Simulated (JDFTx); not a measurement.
# TiCo: geometry relaxation (part 2 of 2)

The same run, continued: TiCo (Pm-3m, 2 atoms in the cell); Kohn-Sham DFT of a periodic cell, PBE, PseudoDojo-SR-PBE-0.5-standard, spin-polarised (JDFTx 1.7.0 (patched build)); cutoff 1306.15 eV, 3×3×3 k-mesh, fermi-dirac of 0.05 eV, collinear spins. The structure derives from a Materials Project entry. The settings are looser than a standard set-up, so the numbers are not reference values.

Geometry of the input (Å; fractional positions):
```
2.9861  0.0000  0.0000
0.0000  2.9861  0.0000
0.0000  0.0000  2.9861
Co 0.5000  0.5000  0.5000
Ti 0.0000  0.0000  0.0000
```

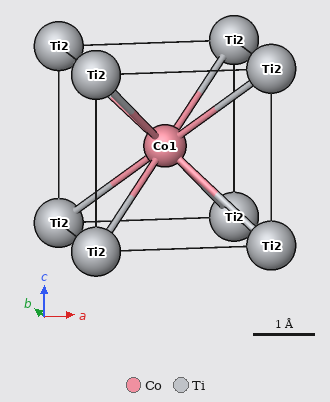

*The geometry at step 2 of the log (ball-and-stick view of the cell of the calculation, seen slightly off an axis; atoms are numbered from 1 in the order of the input).*

**What the program printed, continued**
```
# Energy components:
   Eewald =     -138.1465330910571936
       EH =       53.8516133702470370
     Eloc =     -164.3680562042457609
      Enl =      -18.1648743816881719
      Exc =      -36.7697285589545544
 Exc_core =       11.5890795085597027
       KE =       91.1742495582459043
-------------------------------------
     Etot =     -200.8342497988930972
       TS =        0.0006756493024204
-------------------------------------
        F =     -200.8349254481955199

LatticeMinimize: Iter:   1  F: -200.834925448195520  |grad|_K:  5.120e-03  alpha:  3.000e+00  linmin: -1.000e+00

#--- Lowdin population analysis ---
# oxidation-state Co +0.150
# magnetic-moments Co +0.543
# oxidation-state Ti +0.165
# magnetic-moments Ti +0.122

-------- Electronic minimization -----------
Will mix electronic density at each iteration.
	FillingsUpdate:  mu: +0.625600781  nElectrons: 29.000000  magneticMoment: [ Abs: 0.71228  Tot: +0.62594 ]
	FillingsUpdate:  mu: +0.637043440  nElectrons: 29.000000  magneticMoment: [ Abs: 0.72465  Tot: +0.63658 ]
SCF: Cycle:  0   F: -200.834496575947071   dF: +2.636e-04   |Residual|: 1.856e-02   |deigs|: 1.481e-04
	FillingsUpdate:  mu: +0.639455451  nElectrons: 29.000000  magneticMoment: [ Abs: 0.71177  Tot: +0.62564 ]
SCF: Cycle:  1   F: -200.826727099121172   dF: +7.769e-03   |Residual|: 6.062e-02   |deigs|: 5.145e-03
	FillingsUpdate:  mu: +0.638036488  nElectrons: 29.000000  magneticMoment: [ Abs: 0.70896  Tot: +0.61687 ]
SCF: Cycle:  2   F: -200.835013331548993   dF: -8.286e-03   |Residual|: 5.129e-03   |deigs|: 4.144e-03
	FillingsUpdate:  mu: +0.638152711  nElectrons: 29.000000  magneticMoment: [ Abs: 0.70205  Tot: +0.60981 ]
SCF: Cycle:  3   F: -200.835062664749699   dF: -4.933e-05   |Residual|: 1.048e-03   |deigs|: 2.966e-04
	FillingsUpdate:  mu: +0.638221040  nElectrons: 29.000000  magneticMoment: [ Abs: 0.69778  Tot: +0.60481 ]
SCF: Cycle:  4   F: -200.835063229737898   dF: -5.650e-07   |Residual|: 2.857e-04   |deigs|: 7.447e-05
	FillingsUpdate:  mu: +0.638227065  nElectrons: 29.000000  magneticMoment: [ Abs: 0.69755  Tot: +0.60506 ]
SCF: Cycle:  5   F: -200.835063253544263   dF: -2.381e-08   |Residual|: 1.225e-04   |deigs|: 9.017e-06
	FillingsUpdate:  mu: +0.638226459  nElectrons: 29.000000  magneticMoment: [ Abs: 0.69756  Tot: +0.60540 ]
SCF: Cycle:  6   F: -200.835063286829666   dF: -3.329e-08   |Residual|: 5.225e-05   |deigs|: 5.970e-06
	FillingsUpdate:  mu: +0.638229224  nElectrons: 29.000000  magneticMoment: [ Abs: 0.69731  Tot: +0.60535 ]
SCF: Cycle:  7   F: -200.835063290510817   dF: -3.681e-09   |Residual|: 3.085e-05   |deigs|: 4.450e-06
	FillingsUpdate:  mu: +0.638229081  nElectrons: 29.000000  magneticMoment: [ Abs: 0.69723  Tot: +0.60537 ]
SCF: Cycle:  8   F: -200.835063292216887   dF: -1.706e-09   |Residual|: 1.138e-05   |deigs|: 1.277e-06
	FillingsUpdate:  mu: +0.638228678  nElectrons: 29.000000  magneticMoment: [ Abs: 0.69721  Tot: +0.60538 ]
SCF: Cycle:  9   F: -200.835063292643156   dF: -4.263e-10   |Residual|: 3.486e-06   |deigs|: 8.878e-07
	FillingsUpdate:  mu: +0.638228799  nElectrons: 29.000000  magneticMoment: [ Abs: 0.69719  Tot: +0.60538 ]
SCF: Cycle: 10   F: -200.835063292803000   dF: -1.598e-10   |Residual|: 2.470e-06   |deigs|: 2.250e-07
SCF: Converged (|Delta E|<1.000000e-09 for 2 iters).

Setting wave functions to eigenvectors of Hamiltonian
# Lattice vectors:
R =
[       5.5992            0            0  ]
[            0       5.5992            0  ]
[            0            0       5.5992  ]
unit cell volume = 175.541

# Strain tensor in Cartesian coordinates:
[   -0.0077492            0            0  ]
[            0   -0.0077492            0  ]
[            0            0   -0.0077492  ]

# Stress tensor in Cartesian coordinates [Eh/a0^3]:
[ -2.30948e-06            0            0  ]
[            0 -2.30948e-06            0  ]
[            0            0 -2.30948e-06  ]

# Ionic positions in lattice coordinates:
ion Co   0.500000000000000   0.500000000000000   0.500000000000000 1
ion Ti   0.000000000000000   0.000000000000000   0.000000000000000 1

# Forces in Cartesian coordinates:
force Co  -0.000000000000000   0.000000000000000  -0.000000000000000 1
force Ti  -0.000000000000000  -0.000000000000000  -0.000000000000000 1

# Energy components:
   Eewald =     -138.9250824334488073
       EH =       53.4213092805468932
     Eloc =     -163.1801861066350909
      Enl =      -18.1590109255573751
      Exc =      -36.7827535901590252
 Exc_core =       11.5890795325054121
       KE =       91.2021985000499740
-------------------------------------
     Etot =     -200.8344457426979943
       TS =        0.0006175501050134
-------------------------------------
        F =     -200.8350632928029995

LatticeMinimize: Iter:   2  F: -200.835063292803000  |grad|_K:  1.244e-04  alpha:  1.000e+00  linmin:  1.000e+00

#--- Lowdin population analysis ---
# oxidation-state Co +0.150
# magnetic-moments Co +0.522
# oxidation-state Ti +0.160
# magnetic-moments Ti +0.110

-------- Electronic minimization -----------
Will mix electronic density at each iteration.
	FillingsUpdate:  mu: +0.638228799  nElectrons: 29.000000  magneticMoment: [ Abs: 0.69745  Tot: +0.60561 ]
	FillingsUpdate:  mu: +0.637971856  nElectrons: 29.000000  magneticMoment: [ Abs: 0.69718  Tot: +0.60538 ]
SCF: Cycle:  0   F: -200.835063093571733   dF: +1.315e-07   |Residual|: 4.068e-04   |deigs|: 7.313e-08
	FillingsUpdate:  mu: +0.637922378  nElectrons: 29.000000  magneticMoment: [ Abs: 0.69742  Tot: +0.60556 ]
SCF: Cycle:  1   F: -200.835059581133407   dF: +3.512e-06   |Residual|: 1.296e-03   |deigs|: 1.138e-04
	FillingsUpdate:  mu: +0.637949709  nElectrons: 29.000000  magneticMoment: [ Abs: 0.69747  Tot: +0.60576 ]
SCF: Cycle:  2   F: -200.835063360695329   dF: -3.780e-06   |Residual|: 8.559e-05   |deigs|: 9.095e-05
	FillingsUpdate:  mu: +0.637947896  nElectrons: 29.000000  magneticMoment: [ Abs: 0.69758  Tot: +0.60585 ]
SCF: Cycle:  3   F: -200.835063375572020   dF: -1.488e-08   |Residual|: 2.201e-05   |deigs|: 4.885e-06
	FillingsUpdate:  mu: +0.637946171  nElectrons: 29.000000  magneticMoment: [ Abs: 0.69766  Tot: +0.60593 ]
SCF: Cycle:  4   F: -200.835063376342163   dF: -7.701e-10   |Residual|: 1.371e-05   |deigs|: 1.785e-06
	FillingsUpdate:  mu: +0.637945597  nElectrons: 29.000000  magneticMoment: [ Abs: 0.69767  Tot: +0.60593 ]
SCF: Cycle:  5   F: -200.835063376522839   dF: -1.807e-10   |Residual|: 1.134e-05   |deigs|: 7.403e-07
SCF: Converged (|Delta E|<1.000000e-09 for 2 iters).

Setting wave functions to eigenvectors of Hamiltonian
# Lattice vectors:
R =
[      5.59991            0            0  ]
[            0      5.59991            0  ]
[            0            0      5.59991  ]
unit cell volume = 175.607

# Strain tensor in Cartesian coordinates:
[  -0.00762481            0            0  ]
[            0  -0.00762481            0  ]
[            0            0  -0.00762481  ]

# Stress tensor in Cartesian coordinates [Eh/a0^3]:
[ -7.49551e-07            0            0  ]
[            0 -7.49551e-07            0  ]
[            0            0 -7.49551e-07  ]

# Ionic positions in lattice coordinates:
ion Co   0.500000000000000   0.500000000000000   0.500000000000000 1
ion Ti  -0.000000000000000   0.000000000000000  -0.000000000000000 1

# Forces in Cartesian coordinates:
force Co  -0.000000000000000   0.000000000000000  -0.000000000000000 1
force Ti  -0.000000000000000   0.000000000000000  -0.000000000000000 1

# Energy components:
   Eewald =     -138.9076689954526671
       EH =       53.4307957992097400
     Eloc =     -163.2065779543052884
      Enl =      -18.1591190295490676
      Exc =      -36.7824461831417935
 Exc_core =       11.5890795346267605
       KE =       91.2014921833238645
-------------------------------------
     Etot =     -200.8344446452884995
       TS =        0.0006187312343375
-------------------------------------
        F =     -200.8350633765228395

LatticeMinimize: Iter:   3  F: -200.835063376522839  |grad|_K:  4.040e-05  alpha:  1.000e+00  linmin: -1.000e+00

#--- Lowdin population analysis ---
# oxidation-state Co +0.150
# magnetic-moments Co +0.522
# oxidation-state Ti +0.160
# magnetic-moments Ti +0.110

-------- Electronic minimization -----------
Will mix electronic density at each iteration.
	FillingsUpdate:  mu: +0.637945597  nElectrons: 29.000000  magneticMoment: [ Abs: 0.69779  Tot: +0.60602 ]
	FillingsUpdate:  mu: +0.637831956  nElectrons: 29.000000  magneticMoment: [ Abs: 0.69767  Tot: +0.60592 ]
SCF: Cycle:  0   F: -200.835063357768263   dF: -1.856e-08   |Residual|: 8.284e-05   |deigs|: 1.368e-08
	FillingsUpdate:  mu: +0.637820769  nElectrons: 29.000000  magneticMoment: [ Abs: 0.69778  Tot: +0.60604 ]
SCF: Cycle:  1   F: -200.835063276138470   dF: +8.163e-08   |Residual|: 1.950e-04   |deigs|: 1.993e-05
	FillingsUpdate:  mu: +0.637825192  nElectrons: 29.000000  magneticMoment: [ Abs: 0.69780  Tot: +0.60609 ]
SCF: Cycle:  2   F: -200.835063361523993   dF: -8.539e-08   |Residual|: 5.951e-05   |deigs|: 1.617e-05
	FillingsUpdate:  mu: +0.637821650  nElectrons: 29.000000  magneticMoment: [ Abs: 0.69787  Tot: +0.60616 ]
SCF: Cycle:  3   F: -200.835063367261000   dF: -5.737e-09   |Residual|: 1.092e-05   |deigs|: 4.709e-06
	FillingsUpdate:  mu: +0.637821716  nElectrons: 29.000000  magneticMoment: [ Abs: 0.69788  Tot: +0.60616 ]
SCF: Cycle:  4   F: -200.835063367429541   dF: -1.685e-10   |Residual|: 3.267e-06   |deigs|: 5.808e-07
	FillingsUpdate:  mu: +0.637821838  nElectrons: 29.000000  magneticMoment: [ Abs: 0.69789  Tot: +0.60616 ]
SCF: Cycle:  5   F: -200.835063367440341   dF: -1.080e-11   |Residual|: 1.155e-06   |deigs|: 2.866e-07
SCF: Converged (|Delta E|<1.000000e-09 for 2 iters).

Setting wave functions to eigenvectors of Hamiltonian
LatticeMinimize: 	Wolfe criterion not satisfied: alpha: 1  (E-E0)/|gdotd0|: 0.424418  gdotd/gdotd0: -1.07371 (taking cubic step)

-------- Electronic minimization -----------
Will mix electronic density at each iteration.
	FillingsUpdate:  mu: +0.637821838  nElectrons: 29.000000  magneticMoment: [ Abs: 0.69781  Tot: +0.60609 ]
	FillingsUpdate:  mu: +0.637903595  nElectrons: 29.000000  magneticMoment: [ Abs: 0.69789  Tot: +0.60616 ]
SCF: Cycle:  0   F: -200.835063353250831   dF: +8.372e-09   |Residual|: 1.115e-04   |deigs|: 7.375e-09
	FillingsUpdate:  mu: +0.637917025  nElectrons: 29.000000  magneticMoment: [ Abs: 0.69782  Tot: +0.60610 ]
SCF: Cycle:  1   F: -200.835063086146022   dF: +2.671e-07   |Residual|: 3.548e-04   |deigs|: 3.180e-05
	FillingsUpdate:  mu: +0.637909677  nElectrons: 29.000000  magneticMoment: [ Abs: 0.69780  Tot: +0.60604 ]
[... 2 further cycles ...]
SCF: Cycle:  4   F: -200.835063376933448   dF: -1.644e-10   |Residual|: 2.814e-06   |deigs|: 5.850e-07
	FillingsUpdate:  mu: +0.637912122  nElectrons: 29.000000  magneticMoment: [ Abs: 0.69774  Tot: +0.60599 ]
SCF: Cycle:  5   F: -200.835063376945612   dF: -1.216e-11   |Residual|: 1.184e-06   |deigs|: 2.137e-07
SCF: Converged (|Delta E|<1.000000e-09 for 2 iters).

Setting wave functions to eigenvectors of Hamiltonian
# Lattice vectors:
R =
[      5.59999            0            0  ]
[            0      5.59999            0  ]
[            0            0      5.59999  ]
unit cell volume = 175.615

# Strain tensor in Cartesian coordinates:
[   -0.0076106            0            0  ]
[            0   -0.0076106            0  ]
[            0            0   -0.0076106  ]

# Stress tensor in Cartesian coordinates [Eh/a0^3]:
[  1.30869e-07            0            0  ]
[            0  1.30869e-07            0  ]
[            0            0  1.30869e-07  ]

# Ionic positions in lattice coordinates:
ion Co   0.500000000000000   0.500000000000000   0.500000000000000 1
ion Ti  -0.000000000000000   0.000000000000000  -0.000000000000000 1

# Forces in Cartesian coordinates:
force Co  -0.000000000000000  -0.000000000000000  -0.000000000000000 1
force Ti   0.000000000000000   0.000000000000000   0.000000000000000 1

# Energy components:
   Eewald =     -138.9056802747419965
       EH =       53.4319930829749907
     Eloc =     -163.2097401896285191
      Enl =      -18.1591534569442707
      Exc =      -36.7824238488171105
 Exc_core =       11.5890795348898674
       KE =       91.2014806272636207
-------------------------------------
     Etot =     -200.8344445250034482
       TS =        0.0006188519421564
-------------------------------------
        F =     -200.8350633769456124

LatticeMinimize: Iter:   4  F: -200.835063376945612  |grad|_K:  7.054e-06  alpha:  2.642e-01  linmin:  1.000e+00
LatticeMinimize: Converged (|Delta F|<1.000000e-06 for 2 iters).

#--- Lowdin population analysis ---
# oxidation-state Co +0.150
# magnetic-moments Co +0.522
# oxidation-state Ti +0.160
# magnetic-moments Ti +0.110

Dumping 'run.eigStats' ...
	eMin: -2.869587 at state 0 ( [ +0.000000 +0.000000 +0.000000 ] spin 1 )
	HOMO: +0.634146 at state 5 ( [ +0.000000 +0.000000 +0.333333 ] spin -1 )
	mu  : +0.637912
	LUMO: +0.642842 at state 2 ( [ +0.000000 +0.333333 +0.333333 ] spin 1 )
	eMax: +1.215335 at state 4 ( [ +0.000000 +0.000000 +0.000000 ] spin -1 )
	HOMO-LUMO gap: +0.008696
	Optical gap  : +0.025296 at state 1 ( [ +0.000000 +0.000000 +0.333333 ] spin 1 )
Done!
```

**Trajectory as extended XYZ (Å, eV, eV/Å), 5 frames, from step=0 to step=4**
```
2
Lattice="2.9861 0.0000 0.0000 0.0000 2.9861 0.0000 0.0000 0.0000 2.9861" Properties=species:S:1:pos:R:3:forces:R:3 step=0 energy=-5464.99324
Co    1.4931    1.4931    1.4931    0.0000   0.0000   0.0000
Ti    0.0000    0.0000    0.0000    0.0000   0.0000   0.0000
2
Lattice="2.9797 0.0000 0.0000 0.0000 2.9797 0.0000 0.0000 0.0000 2.9797" Properties=species:S:1:pos:R:3:forces:R:3 step=1 energy=-5464.99673
Co    1.4898    1.4898    1.4898    0.0000   0.0000   0.0000
Ti    0.0000    0.0000    0.0000    0.0000   0.0000   0.0000
2
Lattice="2.9630 0.0000 0.0000 0.0000 2.9630 0.0000 0.0000 0.0000 2.9630" Properties=species:S:1:pos:R:3:forces:R:3 step=2 energy=-5465.00048
Co    1.4815    1.4815    1.4815    0.0000   0.0000   0.0000
Ti    0.0000    0.0000    0.0000    0.0000   0.0000   0.0000
2
Lattice="2.9633 0.0000 0.0000 0.0000 2.9633 0.0000 0.0000 0.0000 2.9633" Properties=species:S:1:pos:R:3:forces:R:3 step=3 energy=-5465.00048
Co    1.4817    1.4817    1.4817    0.0000   0.0000   0.0000
Ti    0.0000    0.0000    0.0000    0.0000   0.0000   0.0000
2
Lattice="2.9634 0.0000 0.0000 0.0000 2.9634 0.0000 0.0000 0.0000 2.9634" Properties=species:S:1:pos:R:3:forces:R:3 step=4 energy=-5465.00048
Co    1.4817    1.4817    1.4817    0.0000   0.0000   0.0000
Ti    0.0000    0.0000    0.0000    0.0000   0.0000   0.0000
```

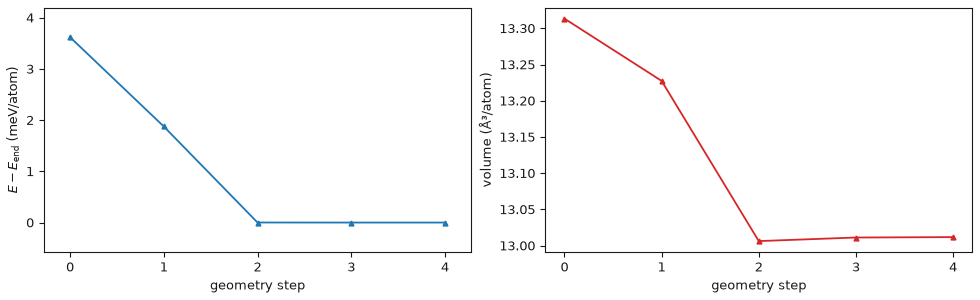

*Progress of the relaxation, step by step (steps are counted from 0).*

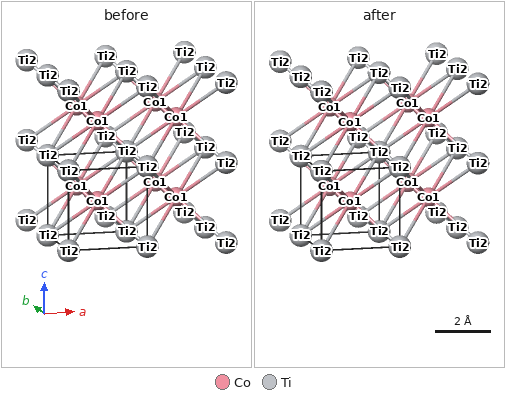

*Before (left) and after (right) the relaxation, at one scale (ball-and-stick view of the cell of the calculation, repeated 2 × 2 × 2, seen slightly off an axis).*

The energy falls by 3.6 meV per atom in 4 geometry steps. All forces vanish by symmetry, so only the cell relaxes. No atom moves by more than 0.005 Å relative to the cell. The volume changes by −2.3 %, with a = b = c 2.986 → 2.963 Å (−0.8 %). Among the contacts that change: Co1–Ti2 2.586 → 2.566 Å. The space group stays Pm-3m (No. 221). (Atoms are counted from 1 in the order of the input.)

Command: `jdftx -c 1 -i TiCo.in -o TiCo.out`.
